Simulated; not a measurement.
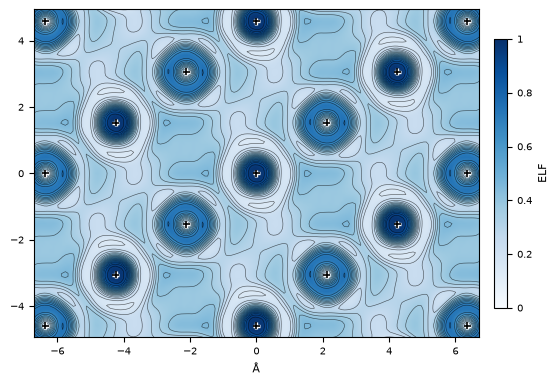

The electron localisation function on a plane through atoms (crosses mark nuclei in the plane).

Theory: DFT PBE, scalar-relativistic, plane waves, PAW.

Candidates:
A. W, a = 3.18 Å, b = 3.18 Å, c = 3.18 Å, α = 90.00°, β = 90.00°, γ = 90.00°. Space group Im-3m.
B. Sc2C, a = 3.33 Å, b = 3.33 Å, c = 16.62 Å, α = 90.00°, β = 90.00°, γ = 120.00°. Space group R-3m; a cell that goes back to a database of computed crystals (as listed there, or changed since), not necessarily the ambient phase.
C. CoRe, a = 2.65 Å, b = 2.65 Å, c = 12.72 Å, α = 90.00°, β = 90.00°, γ = 120.00°. Space group R-3m; started from the CuPt (L1_1) prototype, which need not be the ambient phase; computed without spin polarisation.

**Which system is this?**

Candidate C: CoRe on the (110) plane of the conventional cell, which holds Co and Re. Co–Re (2.62 Å): the ELF is about 0.35 at the midpoint.

Time and hardware: 3 timed runs behind this (PBE cell relaxation) needed 2.5 s to 2.4 min of wall time each, on 1 to 4 threads of Arm Neoverse V1 or Arm Neoverse V2. The hosts were shared, and the program was a development build.
